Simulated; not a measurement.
```
P
1.0
     2.42469    0.00000    0.00000
     0.00000    2.43854    0.00000
    -0.02031    0.00000    4.85243
P
2
Direct
  0.00000 0.00000 0.74943
  0.00000 0.00000 0.25057
```

Space group P2/m; a cell that goes back to a database of computed crystals (as listed there, or changed since), not necessarily the ambient phase; computed pressure about −2 GPa in this cell.

Theory: Kohn-Sham DFT of a periodic cell, HSE06 form with a typed share of exact exchange, built-in PAW.

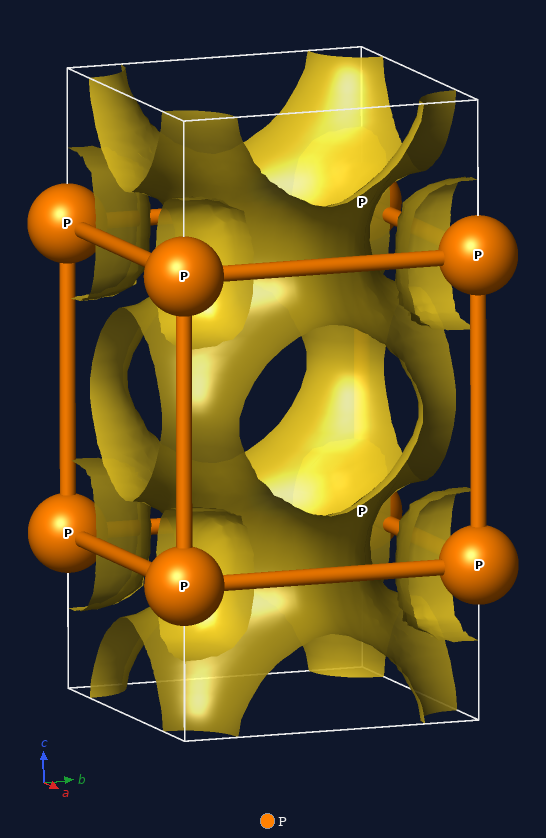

P. Isosurface of the electron localisation function at 0.65 (yellow), seen slightly off an axis. Only the valence region is drawn (cores and ρ < 0.01 e/Å³ removed). Sticks mark near contacts.

In a PAW calculation such maps are meaningful between the atoms, not at the nuclei.

> Identify the bonds, lone pairs and shells in this picture.

The surface consists of one network that runs through the whole crystal, counted in one cell of 2 atoms. Regions shared between cells count once. There are no localised bonds or lone pairs at this value.

Values along some short contacts:
P–P (2.42 Å): the ELF peaks at about 0.85 between the atoms.

> Does the calculation make it a metal, or give it a gap?

It is metallic or semimetallic at this level of theory: no gap opens.

Time and hardware: the run behind this (2 atoms in its input) took 15 s on 2 threads of Intel Xeon at 2.7 GHz, with a peak memory of 0.59 GiB. Launch command: `dft run input.yaml --threads 2 --pin off --max-ram 5632MiB --backend cpu --events-out ev --progress --plain --runs-dir out`. The host was shared, so the time is rough. The program was a development build.
